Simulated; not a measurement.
System: Ir.

How it was computed, with an electronic-structure code: structures of one element relaxed from several starts, energies per atom over the lowest found; plane waves with PAW datasets, scalar-relativistic, 0 K, zero pressure, differences under 4 meV/atom not resolved, mostly without spin and no moment found where it was tried; k meshes differ from cell to cell, which blurs steps of a few meV. Level: r2SCAN.

wave cutoff 500 eV.

The lowest cell of each common structure type is shown, the nine lowest types at most, among those that were run; symmetric cells are held by their symmetry and may be saddle points.

What does the calculation give for the energies of relaxed structures above the lowest found? The cases: omega; bcc; fcc; 9R (Sm type); simple hexagonal; beta-tin; hcp; A15; dhcp.

The lowest is fcc; among the types shown, next comes dhcp, from 41.6 meV/atom up. In rising order: fcc (0.0); dhcp (41.6); 9R (Sm type) (58.2); hcp (89.5); omega (360.3); A15 (559.9); simple hexagonal (587.6); beta-tin (686.8); bcc (702.6), in meV/atom.

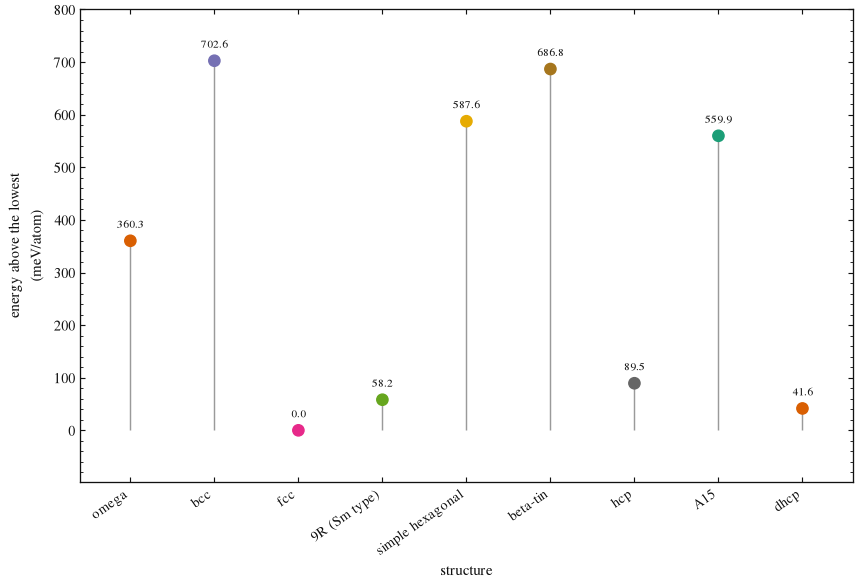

Note: the lowest cell of this level need not be the phase observed; 2 cells of other types, from 366 meV/atom up, lie in this range and aren't shown; no spin-orbit coupling, which matters for this element.

Time and hardware: 15 timed runs behind this (r2SCAN cell relaxation) took 16 s to 9.4 min of wall time each (median 2.2 min), on 1 to 4 threads of Arm Neoverse V2 or Intel Xeon Platinum 8375C (Ice Lake), where recorded. Some hosts were shared with other jobs. The program was a development build.
